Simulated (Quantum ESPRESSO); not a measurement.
# TiAl: geometry relaxation (part 1 of 3)

- system: TiAl (Pm, 2 atoms in the cell)
- method: Kohn-Sham DFT of a periodic cell, PBEsol, GBRV 1.5 PBEsol, no spin polarisation (Quantum ESPRESSO 7.5)

The structure derives from a Materials Project entry.

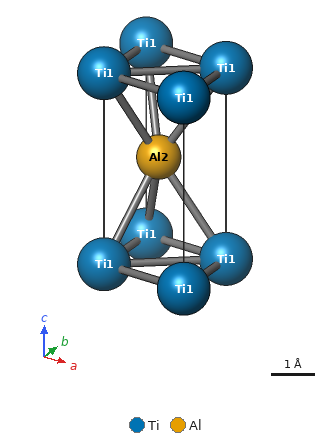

**Figure 1.** The starting structure (ball-and-stick view of the cell of the calculation, seen slightly off an axis; atoms are numbered from 1 in the order of the input).

**Summary**

- outcome: converged
- space group (tolerance 0.01 Å): Pm (6)
- electrons treated: 15
- free energy: −1712.2313 eV
- Fermi energy: 10.354 eV
- gap on the k-point mesh: none (metallic)
- pressure: −3.03 GPa
- final volume: 33.29 Å³
- largest force (length of the vector) at the end: 0.008 eV/Å
- final cell: a = 2.868 Å, b = 2.818 Å, c = 4.678 Å, α = 90.00°, β = 90.00°, γ = 118.27°
- hardware: 2 threads of Arm Neoverse V2, 24 GiB of memory available, shared host
- wall time: 2.1 min (CPU time 4.2 min)
- peak memory: 0.26 GiB

**Remarks**

Notes on the run: negative rho.

**Input**
```
&CONTROL
  calculation = 'relax'
  prefix = 'pwscf'
  outdir = './tmp'
  pseudo_dir = './pseudo'
  tprnfor = .true.
  tstress = .true.
  disk_io = 'low'
  nstep = 40
  forc_conv_thr = 0.0004
  etot_conv_thr = 1d-05
/
&SYSTEM
  ibrav = 0
  A = 2.86783563
  nat = 2
  ntyp = 2
  ecutwfc = 45
  ecutrho = 360
  nbnd = 13
  occupations = 'smearing'
  smearing = 'fd'
  degauss = 0.00367493
/
&ELECTRONS
  conv_thr = 4d-10
  electron_maxstep = 120
  mixing_beta = 0.5
/
&IONS
  ion_dynamics = 'bfgs'
/
ATOMIC_SPECIES
Ti    47.8670 ti_pbesol_v1.4.uspp.F.UPF
Al    26.9815 al_pbesol_v1.uspp.F.UPF
CELL_PARAMETERS alat
   0.9998000592    0.0199960012    0.0000000000
  -0.4825829846    0.8558542494    0.0000000000
   0.0000000000    0.0000000000    1.6312242414
ATOMIC_POSITIONS alat
Ti     0.0000000000    0.0000000000    0.0000000000
Al     0.0115446966    0.5772348334    0.8156121207
K_POINTS automatic
11 11 6 0 0 0
```

Launch command:
```bash
OMP_NUM_THREADS=1 mpirun -n 2 pw.x -nk 2 -in pw.in > pw.out
```

**Log**
```
This program is part of the open-source Quantum ESPRESSO suite
     for quantum simulation of materials; please cite
         "P. Giannozzi et al., J. Phys.:Condens. Matter 21 395502 (2009);
         "P. Giannozzi et al., J. Phys.:Condens. Matter 29 465901 (2017);
         "P. Giannozzi et al., J. Chem. Phys. 152 154105 (2020);
          URL
     in publications or presentations arising from this work. More details at

     Message from routine setup:
     using ibrav=0 with symmetry is DISCOURAGED, use correct ibrav instead

     K-points division:     npool     =       2
     Subspace diagonalization in iterative solution of the eigenvalue problem:
     a serial algorithm will be used

     G-vector sticks info
     --------------------
     sticks:   dense  smooth     PW     G-vecs:    dense   smooth      PW
     Sum         729     365    121                25969     9169    1785

     Using Slab Decomposition

     bravais-lattice index     =            0
     lattice parameter (alat)  =       5.4194  a.u.
     unit-cell volume          =     224.6758 (a.u.)^3
     number of atoms/cell      =            2
     number of atomic types    =            2
     number of electrons       =        15.00
     number of Kohn-Sham states=           13
     kinetic-energy cutoff     =      45.0000  Ry
     charge density cutoff     =     360.0000  Ry
     scf convergence threshold =      4.0E-10
     mixing beta               =       0.5000
     number of iterations used =            8  plain     mixing
     energy convergence thresh.=      1.0E-05
     force convergence thresh. =      4.0E-04
     Exchange-correlation= SLA  PW   PSX  PSC
                           (   1   4  10   8   0   0   0)
     nstep                     =           40

     celldm(1)=   5.419424  celldm(2)=   0.000000  celldm(3)=   0.000000
     celldm(4)=   0.000000  celldm(5)=   0.000000  celldm(6)=   0.000000

     crystal axes: (cart. coord. in units of alat)
               a(1) = (   0.999800   0.019996   0.000000 )
               a(2) = (  -0.482583   0.855854   0.000000 )
               a(3) = (   0.000000   0.000000   1.631224 )

     reciprocal axes: (cart. coord. in units 2 pi/alat)
               b(1) = (  0.989046  0.557685 -0.000000 )
               b(2) = ( -0.023108  1.155394  0.000000 )
               b(3) = (  0.000000 -0.000000  0.613037 )

     PseudoPot. # 1 for Ti read from file:
     ti_pbesol_v1.4.uspp.F.UPF
     Pseudo is Ultrasoft + core correction, Zval = 12.0
     Generated by new atomic code, or converted to UPF format
     Using radial grid of  851 points,  6 beta functions with:
                l(1) =   0
                l(2) =   0
                l(3) =   1
                l(4) =   1
                l(5) =   2
                l(6) =   2
     Q(r) pseudized with  6 coefficients,  rinner =    1.000   1.000   1.000
                                                       1.000   1.000

     PseudoPot. # 2 for Al read from file:
     al_pbesol_v1.uspp.F.UPF
     Pseudo is Ultrasoft + core correction, Zval =  3.0
     Generated by new atomic code, or converted to UPF format
     Using radial grid of  893 points,  3 beta functions with:
                l(1) =   0
                l(2) =   1
                l(3) =   2
     Q(r) pseudized with  8 coefficients,  rinner =    0.900   0.900   0.900
                                                       0.900   0.900

     atomic species   valence    mass     pseudopotential
     Ti               12.00    47.86700     Ti( 1.00)
     Al                3.00    26.98150     Al( 1.00)

      2 Sym. Ops. (no inversion) found

   Cartesian axes

     site n.     atom                  positions (alat units)
         1        Ti     tau(   1) = (   0.0000000   0.0000000   0.0000000  )
         2        Al     tau(   2) = (   0.0115447   0.5772348   0.8156121  )

     number of k points=   244  Fermi-Dirac smearing, width (Ry)=  0.0037

     Number of k-points >= 100: set verbosity='high' to print them.

     Dense  grid:    25969 G-vectors     FFT dimensions: (  36,  36,  54)

     Smooth grid:     9169 G-vectors     FFT dimensions: (  24,  24,  40)

     Check: negative core charge=   -0.000008

     Initial potential from superposition of free atoms

     starting charge      13.9976, renormalised to      15.0000

     negative rho (up, down):  7.246E-04 0.000E+00
     Starting wfcs are   14 randomized atomic wfcs

     Self-consistent Calculation

     iteration #  1     ecut=    45.00 Ry     beta= 0.50
     Davidson diagonalization with overlap
     ethr =  1.00E-02,  avg # of iterations =  3.8

     negative rho (up, down):  1.007E-03 0.000E+00

     total energy              =    -125.67769592 Ry
     estimated scf accuracy    <       0.48254701 Ry

     iteration #  2     ecut=    45.00 Ry     beta= 0.50
     Davidson diagonalization with overlap
     ethr =  3.22E-03,  avg # of iterations =  2.8

     negative rho (up, down):  6.127E-04 0.000E+00

     total energy              =    -125.68825106 Ry
     estimated scf accuracy    <       0.82771313 Ry

     iteration #  3     ecut=    45.00 Ry     beta= 0.50
     Davidson diagonalization with overlap
     ethr =  3.22E-03,  avg # of iterations =  1.8

     negative rho (up, down):  5.649E-04 0.000E+00

     total energy              =    -125.84126654 Ry
     estimated scf accuracy    <       0.04068646 Ry

     iteration #  4     ecut=    45.00 Ry     beta= 0.50
     Davidson diagonalization with overlap
     ethr =  2.71E-04,  avg # of iterations =  1.7

     negative rho (up, down):  5.191E-04 0.000E+00

     total energy              =    -125.84616938 Ry
     estimated scf accuracy    <       0.00072541 Ry

     iteration #  5     ecut=    45.00 Ry     beta= 0.50
     Davidson diagonalization with overlap
     ethr =  4.84E-06,  avg # of iterations =  4.7

     negative rho (up, down):  5.152E-04 0.000E+00

     total energy              =    -125.84634036 Ry
     estimated scf accuracy    <       0.00028586 Ry

     iteration #  6     ecut=    45.00 Ry     beta= 0.50
     Davidson diagonalization with overlap
     ethr =  1.91E-06,  avg # of iterations =  1.8

     negative rho (up, down):  5.113E-04 0.000E+00

     total energy              =    -125.84638551 Ry
     estimated scf accuracy    <       0.00000224 Ry

     iteration #  7     ecut=    45.00 Ry     beta= 0.50
     Davidson diagonalization with overlap
     ethr =  1.49E-08,  avg # of iterations =  2.6

     negative rho (up, down):  5.110E-04 0.000E+00

     total energy              =    -125.84638648 Ry
     estimated scf accuracy    <       0.00000156 Ry

     iteration #  8     ecut=    45.00 Ry     beta= 0.50
     Davidson diagonalization with overlap
     ethr =  1.04E-08,  avg # of iterations =  1.5

     negative rho (up, down):  5.108E-04 0.000E+00

     total energy              =    -125.84638663 Ry
     estimated scf accuracy    <       0.00000006 Ry

     iteration #  9     ecut=    45.00 Ry     beta= 0.50
     Davidson diagonalization with overlap
     ethr =  4.25E-10,  avg # of iterations =  2.6

     negative rho (up, down):  5.107E-04 0.000E+00

     total energy              =    -125.84638664 Ry
     estimated scf accuracy    <          2.1E-09 Ry

     iteration # 10     ecut=    45.00 Ry     beta= 0.50
     Davidson diagonalization with overlap
     ethr =  1.39E-11,  avg # of iterations =  2.4

     negative rho (up, down):  5.107E-04 0.000E+00

     total energy              =    -125.84638664 Ry
     estimated scf accuracy    <          8.7E-10 Ry

     iteration # 11     ecut=    45.00 Ry     beta= 0.50
     Davidson diagonalization with overlap
     ethr =  5.78E-12,  avg # of iterations =  1.2

     negative rho (up, down):  5.108E-04 0.000E+00

     End of self-consistent calculation

     Number of k-points >= 100: set verbosity='high' to print the bands.

     the Fermi energy is    10.3495 ev

!    total energy              =    -125.84638664 Ry
     estimated scf accuracy    <          1.2E-10 Ry
     smearing contrib. (-TS)   =      -0.00163559 Ry
     internal energy E=F+TS    =    -125.84475105 Ry

     The total energy is F=E-TS. E is the sum of the following terms:
     one-electron contribution =     -63.47515099 Ry
     hartree contribution      =      36.35225494 Ry
     xc contribution           =     -22.14228307 Ry
     ewald contribution        =     -76.57957192 Ry

     convergence has been achieved in  11 iterations

     negative rho (up, down):  5.108E-04 0.000E+00

     Forces acting on atoms (cartesian axes, Ry/au):

     atom    1 type  1   force =    -0.00481471    0.00034321    0.00000000
     atom    2 type  2   force =     0.00481471   -0.00034321    0.00000000

     Total force =     0.006826     Total SCF correction =     0.000000

     Computing stress (Cartesian axis) and pressure

     negative rho (up, down):  5.108E-04 0.000E+00
          total   stress  (Ry/bohr**3)                   (kbar)     P=      -29.52
  -0.00018261  -0.00008589   0.00000000          -26.86      -12.64        0.00
  -0.00008589  -0.00014678   0.00000000          -12.64      -21.59        0.00
   0.00000000   0.00000000  -0.00027267            0.00        0.00      -40.11

     BFGS Geometry Optimization
     Energy error            =      4.7E-05 Ry
     Gradient error          =      4.8E-03 Ry/Bohr

     number of scf cycles    =   1
     number of bfgs steps    =   0

     energy             new  =    -125.8463866411 Ry

     new trust radius        =       0.0048269238 bohr
     new conv_thr            =       0.0000000004 Ry

ATOMIC_POSITIONS (alat)
Ti              -0.0008884167        0.0000633294        0.0000000000
Al               0.0124331133        0.5771715040        0.8156121207

     NEW-OLD atomic charge density approx. for the potential

     Check: negative core charge=   -0.000008

     negative rho (up, down):  5.100E-04 0.000E+00

     Self-consistent Calculation

     iteration #  1     ecut=    45.00 Ry     beta= 0.50
     Davidson diagonalization with overlap
     ethr =  1.00E-06,  avg # of iterations =  3.6

     Threshold (ethr) on eigenvalues was too large:
     Diagonalizing with lowered threshold

     Davidson diagonalization with overlap
     ethr =  3.80E-09,  avg # of iterations =  3.1

     negative rho (up, down):  5.100E-04 0.000E+00

     total energy              =    -125.84643131 Ry
     estimated scf accuracy    <       0.00000063 Ry

     iteration #  2     ecut=    45.00 Ry     beta= 0.50
     Davidson diagonalization with overlap
     ethr =  4.20E-09,  avg # of iterations =  1.0

     negative rho (up, down):  5.101E-04 0.000E+00

     total energy              =    -125.84643134 Ry
     estimated scf accuracy    <       0.00000012 Ry

     iteration #  3     ecut=    45.00 Ry     beta= 0.50
     Davidson diagonalization with overlap
     ethr =  7.94E-10,  avg # of iterations =  2.0

     negative rho (up, down):  5.101E-04 0.000E+00

     total energy              =    -125.84643134 Ry
     estimated scf accuracy    <       0.00000014 Ry

     iteration #  4     ecut=    45.00 Ry     beta= 0.50
     Davidson diagonalization with overlap
     ethr =  7.94E-10,  avg # of iterations =  1.6

     negative rho (up, down):  5.101E-04 0.000E+00

     total energy              =    -125.84643136 Ry
     estimated scf accuracy    <          6.3E-09 Ry

     iteration #  5     ecut=    45.00 Ry     beta= 0.50
     Davidson diagonalization with overlap
     ethr =  4.17E-11,  avg # of iterations =  1.6

     negative rho (up, down):  5.101E-04 0.000E+00

     End of self-consistent calculation

     Number of k-points >= 100: set verbosity='high' to print the bands.

     the Fermi energy is    10.3499 ev

!    total energy              =    -125.84643136 Ry
     estimated scf accuracy    <          1.1E-10 Ry
     smearing contrib. (-TS)   =      -0.00163303 Ry
     internal energy E=F+TS    =    -125.84479834 Ry

     The total energy is F=E-TS. E is the sum of the following terms:
     one-electron contribution =     -63.47473368 Ry
     hartree contribution      =      36.35208690 Ry
     xc contribution           =     -22.14225915 Ry
     ewald contribution        =     -76.57989242 Ry

     convergence has been achieved in   5 iterations

     negative rho (up, down):  5.101E-04 0.000E+00

     Forces acting on atoms (cartesian axes, Ry/au):

     atom    1 type  1   force =    -0.00442636    0.00032031    0.00000000
     atom    2 type  2   force =     0.00442636   -0.00032031    0.00000000

     Total force =     0.006276     Total SCF correction =     0.000003

     Computing stress (Cartesian axis) and pressure

     negative rho (up, down):  5.101E-04 0.000E+00
          total   stress  (Ry/bohr**3)                   (kbar)     P=      -29.58
  -0.00018365  -0.00008096   0.00000000          -27.02      -11.91        0.00
  -0.00008096  -0.00014593   0.00000000          -11.91      -21.47        0.00
   0.00000000   0.00000000  -0.00027363            0.00        0.00      -40.25

     Energy error            =      4.5E-05 Ry
     Gradient error          =      4.4E-03 Ry/Bohr

     number of scf cycles    =   2
     number of bfgs steps    =   1

     energy             old  =    -125.8463866411 Ry
     energy             new  =    -125.8464313632 Ry

     CASE: energy            _new < energy            _old

     WARNING: bfgs curvature condition failed, Theta= 0.870
     new trust radius        =       0.0053096162 bohr
     new conv_thr            =            1.8E-11 Ry

ATOMIC_POSITIONS (alat)
Ti              -0.0018656187        0.0001337780        0.0000000000
Al               0.0134103153        0.5771010554        0.8156121207

     NEW-OLD atomic charge density approx. for the potential

     Check: negative core charge=   -0.000008

     negative rho (up, down):  5.076E-04 0.000E+00

     Self-consistent Calculation

     iteration #  1     ecut=    45.00 Ry     beta= 0.50
     Davidson diagonalization with overlap
     ethr =  1.00E-06,  avg # of iterations =  3.8

     Threshold (ethr) on eigenvalues was too large:
     Diagonalizing with lowered threshold

     Davidson diagonalization with overlap
     ethr =  4.65E-09,  avg # of iterations =  3.0

     negative rho (up, down):  5.077E-04 0.000E+00

     total energy              =    -125.84647617 Ry
     estimated scf accuracy    <       0.00000076 Ry
```
